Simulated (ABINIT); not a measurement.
## Geometry relaxation, with input and output: MoN2 (part 3 of 3)

MoN2 (P4/mbm, 6 atoms in the cell); Kohn-Sham DFT of a periodic cell, PBEsol, PseudoDojo NC SR PBEsol v0.4.1 standard, no spin polarisation (ABINIT 10.8.3); cutoff 1142.88 eV, 4×4×7 k-mesh, fermi-dirac of 0.05 eV. The structure derives from a Materials Project entry.

## Log, continued
```
 Cartesian components of stress tensor (hartree/bohr^3)
  sigma(1 1)=  1.23925227E-06  sigma(3 2)=  0.00000000E+00
  sigma(2 2)=  1.23925227E-06  sigma(3 1)=  0.00000000E+00
  sigma(3 3)= -1.91331010E-06  sigma(2 1)=  0.00000000E+00

--- !ResultsGS
iteration_state: {dtset: 1, itime: 5, icycle: 1, }
comment   : Summary of ground state results
lattice_vectors:
- [  8.0941777,   0.0000000,   0.0000000, ]
- [  0.0000000,   8.0941777,   0.0000000, ]
- [  0.0000000,   0.0000000,   5.1742317, ]
lattice_lengths: [   8.09418,    8.09418,    5.17423, ]
lattice_angles: [ 90.000,  90.000,  90.000, ] # degrees, (23, 13, 12)
lattice_volume:   3.3899347E+02
convergence: {deltae: -3.268E-12, res2:  3.195E-11, residm:  5.055E-06, diffor: null, }
etotal    :  -1.81924546E+02
entropy   :   0.00000000E+00
fermie    :   5.72997271E-01
cartesian_stress_tensor: # hartree/bohr^3
- [  1.23925227E-06,   0.00000000E+00,   0.00000000E+00, ]
- [  0.00000000E+00,   1.23925227E-06,   0.00000000E+00, ]
- [  0.00000000E+00,   0.00000000E+00,  -1.91331010E-06, ]
pressure_GPa:  -5.5429E-03
xred      :
- [ -1.5930E-20,   3.7697E-20,   0.0000E+00, Mo]
- [  5.0000E-01,   5.0000E-01,   0.0000E+00, Mo]
- [  6.1327E-01,   8.8673E-01,   5.0000E-01,  N]
- [  3.8673E-01,   1.1327E-01,   5.0000E-01,  N]
- [  1.1327E-01,   6.1327E-01,   5.0000E-01,  N]
- [  8.8673E-01,   3.8673E-01,   5.0000E-01,  N]
cartesian_forces: # hartree/bohr
- [  1.12937726E-21,  -0.00000000E+00,  -0.00000000E+00, ]
- [  1.12937726E-21,  -0.00000000E+00,  -0.00000000E+00, ]
- [ -3.33625696E-05,   3.33625696E-05,  -0.00000000E+00, ]
- [  3.33625696E-05,  -3.33625696E-05,  -0.00000000E+00, ]
- [ -3.33625696E-05,  -3.33625696E-05,  -0.00000000E+00, ]
- [  3.33625696E-05,   3.33625696E-05,  -0.00000000E+00, ]
force_length_stats: {min:   1.12937726E-21, max:   4.71817984E-05, mean:   3.14545323E-05, }
...

 Integrated electronic density in atomic spheres:
 ------------------------------------------------
 Atom  Sphere_radius  Integrated_density
    1        2.00000         10.49551388
    2        2.00000         10.49551388
    3        2.00000          5.61064480
    4        2.00000          5.61064480
    5        2.00000          5.61064480
    6        2.00000          5.61064480

---OUTPUT-----------------------------------------------------------------------

 Cartesian coordinates (xcart) [bohr]
 -1.28943687970435E-19  3.05127703762252E-19  0.00000000000000E+00
  4.04708884050360E+00  4.04708884050360E+00  0.00000000000000E+00
  4.96389533060161E+00  7.17737119090921E+00  2.58711582635127E+00
  3.13028235040560E+00  9.16806490098002E-01  2.58711582635127E+00
  9.16806490098002E-01  4.96389533060161E+00  2.58711582635127E+00
  7.17737119090921E+00  3.13028235040560E+00  2.58711582635127E+00
 Reduced coordinates (xred)
 -1.59304246894651E-20  3.76971838014165E-20  0.00000000000000E+00
  5.00000000000000E-01  5.00000000000000E-01  0.00000000000000E+00
  6.13267403586811E-01  8.86732596413189E-01  5.00000000000000E-01
  3.86732596413189E-01  1.13267403586811E-01  5.00000000000000E-01
  1.13267403586811E-01  6.13267403586811E-01  5.00000000000000E-01
  8.86732596413189E-01  3.86732596413189E-01  5.00000000000000E-01
 Cartesian forces (fcart) [Ha/bohr]; max,rms= 3.33626E-05 2.22417E-05 (free atoms)
  1.12937726300573E-21 -0.00000000000000E+00 -0.00000000000000E+00
  1.12937726300573E-21 -0.00000000000000E+00 -0.00000000000000E+00
 -3.33625695797310E-05  3.33625695797310E-05 -0.00000000000000E+00
  3.33625695797310E-05 -3.33625695797310E-05 -0.00000000000000E+00
 -3.33625695797310E-05 -3.33625695797310E-05 -0.00000000000000E+00
  3.33625695797310E-05  3.33625695797310E-05 -0.00000000000000E+00
 Gradient of E wrt nuclear positions in reduced coordinates (gred)
 -9.14138023565802E-21 -0.00000000000000E+00 -0.00000000000000E+00
 -9.14138023565802E-21 -0.00000000000000E+00 -0.00000000000000E+00
  2.70042566073309E-04 -2.70042566073309E-04 -0.00000000000000E+00
 -2.70042566073309E-04  2.70042566073309E-04 -0.00000000000000E+00
  2.70042566073309E-04  2.70042566073309E-04  0.00000000000000E+00
 -2.70042566073309E-04 -2.70042566073309E-04 -0.00000000000000E+00
 Scale of Primitive Cell (acell) [bohr]
  8.09417768100721E+00  8.09417768100721E+00  5.17423165270253E+00
 Real space primitive translations (rprimd) [bohr]
  8.09417768100721E+00  0.00000000000000E+00  0.00000000000000E+00
  0.00000000000000E+00  8.09417768100721E+00  0.00000000000000E+00
  0.00000000000000E+00  0.00000000000000E+00  5.17423165270253E+00
 Unitary Cell Volume (ucvol) [Bohr^3]=  3.38993472496115E+02
 Angles (23,13,12)= [degrees]
  9.00000000000000E+01  9.00000000000000E+01  9.00000000000000E+01
 Lengths [Bohr]
  8.09417768100721E+00  8.09417768100721E+00  5.17423165270253E+00
 Stress tensor in cartesian coordinates (strten) [Ha/bohr^3]
  1.23925226774846E-06  0.00000000000000E+00  0.00000000000000E+00
  0.00000000000000E+00  1.23925226774152E-06  0.00000000000000E+00
  0.00000000000000E+00  0.00000000000000E+00 -1.91331009880349E-06
 Total energy (etotal) [Ha]= -1.81924545750171E+02

 Difference of energy with previous step (new-old):
           Absolute (Ha)=-7.45525E-07
           Relative     =-4.09799E-09

 At Broyd/MD step   5, gradients are converged :
  max grad (force/stress) = 1.9133E-04 < tolmxf= 5.0000E-04 ha/bohr (free atoms)

================================================================================

 ----iterations are completed or convergence reached----

 Mean square residual over all n,k,spin=   91.709E-10; max=  50.547E-07
 reduced coordinates (array xred) for    6 atoms
      -0.000000000000      0.000000000000      0.000000000000
       0.500000000000      0.500000000000      0.000000000000
       0.613267403587      0.886732596413      0.500000000000
       0.386732596413      0.113267403587      0.500000000000
       0.113267403587      0.613267403587      0.500000000000
       0.886732596413      0.386732596413      0.500000000000
 rms dE/dt=  1.8003E-04; max dE/dt=  2.7004E-04; dE/dt below (all hartree)
    1       0.000000000000      0.000000000000      0.000000000000
    2       0.000000000000      0.000000000000      0.000000000000
    3       0.000270042566     -0.000270042566      0.000000000000
    4      -0.000270042566      0.000270042566      0.000000000000
    5       0.000270042566      0.000270042566      0.000000000000
    6      -0.000270042566     -0.000270042566      0.000000000000

 cartesian coordinates (angstrom) at end:
    1     -0.00000000000000     0.00000000000000     0.00000000000000
    2      2.14162718344145     2.14162718344145     0.00000000000000
    3      2.62678028448015     3.79810126584420     1.36904273634280
    4      1.65647408240275     0.48515310103870     1.36904273634280
    5      0.48515310103870     2.62678028448015     1.36904273634280
    6      3.79810126584420     1.65647408240275     1.36904273634280

 cartesian forces (hartree/bohr) at end:
    1      0.00000000000000    -0.00000000000000    -0.00000000000000
    2      0.00000000000000    -0.00000000000000    -0.00000000000000
    3     -0.00003336256958     0.00003336256958    -0.00000000000000
    4      0.00003336256958    -0.00003336256958    -0.00000000000000
    5     -0.00003336256958    -0.00003336256958    -0.00000000000000
    6      0.00003336256958     0.00003336256958    -0.00000000000000
 frms,max,avg= 2.2241713E-05 3.3362570E-05   0.000E+00  0.000E+00  0.000E+00 h/b

 cartesian forces (eV/Angstrom) at end:
    1      0.00000000000000    -0.00000000000000    -0.00000000000000
    2      0.00000000000000    -0.00000000000000    -0.00000000000000
    3     -0.00171557230528     0.00171557230528    -0.00000000000000
    4      0.00171557230528    -0.00171557230528    -0.00000000000000
    5     -0.00171557230528    -0.00171557230528    -0.00000000000000
    6      0.00171557230528     0.00171557230528    -0.00000000000000
 frms,max,avg= 1.1437149E-03 1.7155723E-03   0.000E+00  0.000E+00  0.000E+00 e/A
 length scales=  8.094177681007  8.094177681007  5.174231652703 bohr
              =  4.283254366883  4.283254366883  2.738085472686 angstroms
 Fermi (or HOMO) energy (hartree) =   0.57300   Average Vxc (hartree)=  -0.52477
 Eigenvalues (hartree) for nkpt=  24  k points:
 kpt#   1, nband= 29, wtk=  0.00893, kpt=  0.0000  0.0000  0.0000 (reduced coord)
  -1.70525   -1.70256   -0.75957   -0.75957   -0.74505   -0.74505   -0.74239   -0.73941
  -0.22329   -0.17066    0.12254    0.12254    0.24827    0.26309    0.30847    0.34674
   0.34674    0.39172    0.42178    0.42612    0.45273    0.45273    0.48542    0.50450
   0.59417    0.59417    0.61484    0.64041    0.65621
      occupation numbers for kpt#   1
   2.00000    2.00000    2.00000    2.00000    2.00000    2.00000    2.00000    2.00000
   2.00000    2.00000    2.00000    2.00000    2.00000    2.00000    2.00000    2.00000
   2.00000    2.00000    2.00000    2.00000    2.00000    2.00000    2.00000    2.00000
   0.00002    0.00002    0.00000    0.00000    0.00000
 prteigrs : prtvol=0 or 1, do not print more k-points.

 Fermi (or HOMO) energy (eV) =  15.59205   Average Vxc (eV)= -14.27960
 Eigenvalues (   eV  ) for nkpt=  24  k points:
 kpt#   1, nband= 29, wtk=  0.00893, kpt=  0.0000  0.0000  0.0000 (reduced coord)
 -46.40218  -46.32914  -20.66908  -20.66908  -20.27385  -20.27385  -20.20157  -20.12030
  -6.07607   -4.64402    3.33436    3.33436    6.75585    7.15898    8.39392    9.43519
   9.43519   10.65919   11.47709   11.59520   12.31930   12.31930   13.20908   13.72803
  16.16820   16.16820   16.73054   17.42639   17.85639
 prteigrs : prtvol=0 or 1, do not print more k-points.

--- !EnergyTerms
iteration_state     : {dtset: 1, itime: 5, icycle: 1, }
comment             : Components of total free energy in Hartree
kinetic             :  7.27370373639055E+01
hartree             :  2.09252402297511E+01
xc                  : -3.26719633522214E+01
Ewald energy        : -1.63990367660298E+02
psp_core            :  7.49892176076109E+00
local_psp           : -9.96671834535305E+01
non_local_psp       :  1.32441893133976E+01
internal            : -1.81924125798235E+02
'-kT*entropy'       : -4.19951936184894E-04
total_energy        : -1.81924545750171E+02
total_energy_eV     : -4.95041908203254E+03
band_energy         : -6.81038016249673E+00
...

 rms coord change=  1.0803E-03   atom, delta coord (reduced):
     1       -0.000000000000      0.000000000000      0.000000000000
     2        0.000000000000      0.000000000000      0.000000000000
     3        0.001620403587     -0.001620403587      0.000000000000
     4       -0.001620403587      0.001620403587      0.000000000000
     5        0.001620403587      0.001620403587      0.000000000000
     6       -0.001620403587     -0.001620403587      0.000000000000

 Cartesian components of stress tensor (hartree/bohr^3)
  sigma(1 1)=  1.23925227E-06  sigma(3 2)=  0.00000000E+00
  sigma(2 2)=  1.23925227E-06  sigma(3 1)=  0.00000000E+00
  sigma(3 3)= -1.91331010E-06  sigma(2 1)=  0.00000000E+00

-Cartesian components of stress tensor (GPa)         [Pressure= -5.5429E-03 GPa]
- sigma(1 1)=  3.64600605E-02  sigma(3 2)=  0.00000000E+00
- sigma(2 2)=  3.64600605E-02  sigma(3 1)=  0.00000000E+00
- sigma(3 3)= -5.62915266E-02  sigma(2 1)=  0.00000000E+00

== END DATASET(S) ==============================================================
================================================================================

 -outvars: echo values of variables after computation  --------
            acell      8.0941776810E+00  8.0941776810E+00  5.1742316527E+00 Bohr
           etotal     -1.8192454575E+02
            fcart      1.1293772630E-21 -0.0000000000E+00 -0.0000000000E+00
                       1.1293772630E-21 -0.0000000000E+00 -0.0000000000E+00
                      -3.3362569580E-05  3.3362569580E-05 -0.0000000000E+00
                       3.3362569580E-05 -3.3362569580E-05 -0.0000000000E+00
                      -3.3362569580E-05 -3.3362569580E-05 -0.0000000000E+00
                       3.3362569580E-05  3.3362569580E-05 -0.0000000000E+00
           strten      1.2392522677E-06  1.2392522677E-06 -1.9133100988E-06
                       0.0000000000E+00  0.0000000000E+00  0.0000000000E+00
           xangst     -6.8234061117E-20  1.6146662714E-19  0.0000000000E+00
                       2.1416271834E+00  2.1416271834E+00  0.0000000000E+00
                       2.6267802845E+00  3.7981012658E+00  1.3690427363E+00
                       1.6564740824E+00  4.8515310104E-01  1.3690427363E+00
                       4.8515310104E-01  2.6267802845E+00  1.3690427363E+00
                       3.7981012658E+00  1.6564740824E+00  1.3690427363E+00
             xred     -1.5930424689E-20  3.7697183801E-20  0.0000000000E+00
                       5.0000000000E-01  5.0000000000E-01  0.0000000000E+00
                       6.1326740359E-01  8.8673259641E-01  5.0000000000E-01
                       3.8673259641E-01  1.1326740359E-01  5.0000000000E-01
                       1.1326740359E-01  6.1326740359E-01  5.0000000000E-01
                       8.8673259641E-01  3.8673259641E-01  5.0000000000E-01
 Calculation completed.
```

## Trajectory as extended XYZ (Å, eV, eV/Å), 5 frames, from step=0 to step=4
```
6
Lattice="4.3481 0.0000 0.0000 0.0000 4.3481 0.0000 0.0000 0.0000 2.7675" Properties=species:S:1:pos:R:3:forces:R:3 step=0 energy=-4950.32332
Mo    0.0000    0.0000    0.0000    0.0000   0.0000   0.0000
Mo    2.1740    2.1740    0.0000    0.0000   0.0000   0.0000
N     2.6595    3.8626    1.3837    0.1524  -0.1524   0.0000
N     1.6886    0.4854    1.3837   -0.1524   0.1524   0.0000
N     0.4854    2.6595    1.3837    0.1524   0.1524   0.0000
N     3.8626    1.6886    1.3837   -0.1524  -0.1524   0.0000
6
Lattice="4.2863 0.0000 0.0000 0.0000 4.2863 0.0000 0.0000 0.0000 2.7330" Properties=species:S:1:pos:R:3:forces:R:3 step=1 energy=-4950.41197
Mo    0.0000    0.0000    0.0000    0.0000   0.0000   0.0000
Mo    2.1432    2.1432    0.0000    0.0000   0.0000   0.0000
N     2.6233    3.8062    1.3665    0.3249  -0.3249   0.0000
N     1.6631    0.4801    1.3665   -0.3249   0.3249   0.0000
N     0.4801    2.6233    1.3665    0.3249   0.3249   0.0000
N     3.8062    1.6631    1.3665   -0.3249  -0.3249   0.0000
6
Lattice="4.2865 0.0000 0.0000 0.0000 4.2865 0.0000 0.0000 0.0000 2.7349" Properties=species:S:1:pos:R:3:forces:R:3 step=2 energy=-4950.41784
Mo    0.0000    0.0000    0.0000    0.0000   0.0000   0.0000
Mo    2.1433    2.1433    0.0000    0.0000   0.0000   0.0000
N     2.6266    3.8032    1.3674    0.1203  -0.1203   0.0000
N     1.6600    0.4833    1.3674   -0.1203   0.1203   0.0000
N     0.4833    2.6266    1.3674    0.1203   0.1203   0.0000
N     3.8032    1.6600    1.3674   -0.1203  -0.1203   0.0000
6
Lattice="4.2838 0.0000 0.0000 0.0000 4.2838 0.0000 0.0000 0.0000 2.7373" Properties=species:S:1:pos:R:3:forces:R:3 step=3 energy=-4950.41906
Mo    0.0000    0.0000    0.0000    0.0000   0.0000   0.0000
Mo    2.1419    2.1419    0.0000    0.0000   0.0000   0.0000
N     2.6270    3.7987    1.3686    0.0033  -0.0033   0.0000
N     1.6568    0.4851    1.3686   -0.0033   0.0033   0.0000
N     0.4851    2.6270    1.3686    0.0033   0.0033   0.0000
N     3.7987    1.6568    1.3686   -0.0033  -0.0033   0.0000
6
Lattice="4.2833 0.0000 0.0000 0.0000 4.2833 0.0000 0.0000 0.0000 2.7381" Properties=species:S:1:pos:R:3:forces:R:3 step=4 energy=-4950.41908
Mo    0.0000    0.0000    0.0000    0.0000   0.0000   0.0000
Mo    2.1416    2.1416    0.0000    0.0000   0.0000   0.0000
N     2.6268    3.7981    1.3690   -0.0017   0.0017   0.0000
N     1.6565    0.4852    1.3690    0.0017  -0.0017   0.0000
N     0.4852    2.6268    1.3690   -0.0017  -0.0017   0.0000
N     3.7981    1.6565    1.3690    0.0017   0.0017   0.0000
```

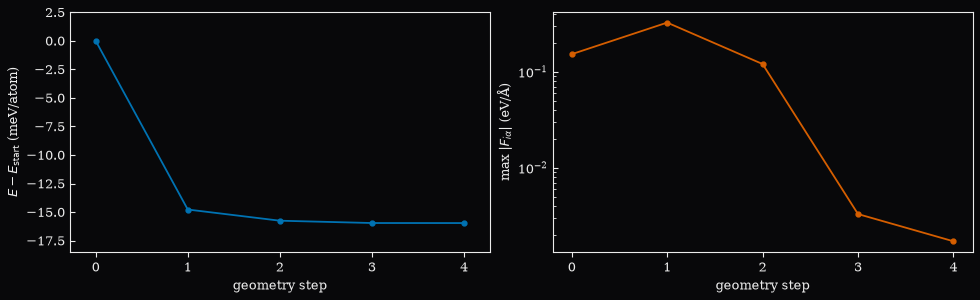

Progress of the relaxation, step by step (steps are counted from 0).

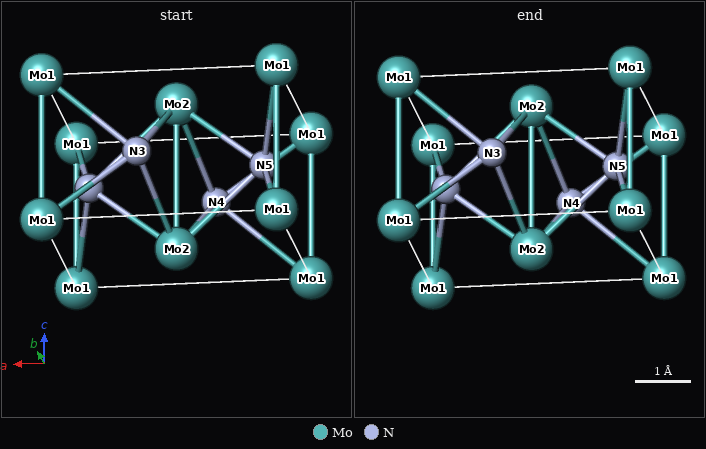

Before (left) and after (right) the relaxation, at one scale (ball-and-stick view of the cell of the calculation, seen at an oblique angle). Over 4 geometry steps the energy falls by 16.0 meV per atom. Largest force component: 0.15 eV/Å at the start, 0.0017 eV/Å at the end. The largest moves relative to the cell, 0.010 Å, are those of N3, N4, N5 and N6. Mo stays in place. Cell: a = b 4.348 → 4.283 Å (−1.5 %), c 2.767 → 2.738 Å (−1.1 %). Volume −4.0 %. Among the contacts that change: Mo1–N3 2.236 → 2.203 Å, Mo1–Mo1 2.767 → 2.738 Å. The space group stays P4/mbm (No. 127). (Atoms are counted from 1 in the order of the input.)

The run was set up as follows.

## Input file
```
# Pseudopotentials
pp_dirpath "./"
pseudos "Mo.upf, N.upf"

# Structure
acell 4.348053 4.348053 2.76746 Angstrom
rprim
     1.0000000000     0.0000000000     0.0000000000
     0.0000000000     1.0000000000     0.0000000000
     0.0000000000     0.0000000000     1.0000000000
ntypat 2
znucl 42 7
natom 6
typat 1 1 2 2 2 2
xred
     0.0000000000     0.0000000000     0.0000000000
     0.5000000000     0.5000000000     0.0000000000
     0.6116470000     0.8883530000     0.5000000000
     0.3883530000     0.1116470000     0.5000000000
     0.1116470000     0.6116470000     0.5000000000
     0.8883530000     0.3883530000     0.5000000000
chkprim 0
chksymtnons 0
tolsym 1.0e-6

# Plane-wave basis
ecut 42.0

# k points
kptopt 1
ngkpt 4 4 7
nshiftk 1
shiftk 0.0 0.0 0.0

# Exchange and correlation
ixc -116133

# Bands and occupations
nband 29
occopt 3
tsmear 0.05 eV

# SCF cycle
nstep 100
tolvrs 1.0e-10

# Output
iomode 3
prtwf 0
prtden 0
prteig 0
prtebands 0
enunit 2

# Relaxation
ionmov 2
ntime 60
tolmxf 0.0005
optcell 2
dilatmx 1.08
ecutsm 0.5
```

Run as:
```bash
mpirun --bind-to none -np 4 abinit run.abi > log 2>&1
```

## Results in brief

| quantity | value |
| --- | --- |
| outcome | converged |
| space group (tolerance 0.01 Å) | P4/mbm (127) |
| electrons treated | 48 |
| free energy | −4950.4191 eV |
| Fermi energy | 15.592 eV |
| gap on the k-point mesh | none (metallic) |
| pressure | −0.01 GPa |
| final volume | 50.23 Å³ |
| largest force (length of the vector) at the end | 0.002 eV/Å |
| final cell | a = 4.283 Å, b = 4.283 Å, c = 2.738 Å, α = 90.00°, β = 90.00°, γ = 90.00° |
| hardware | 4 threads of Arm Neoverse V2, 24 GiB of memory available, shared host |
| wall time | 2.7 min (CPU time 11 min) |
| peak memory | 0.4 GiB |
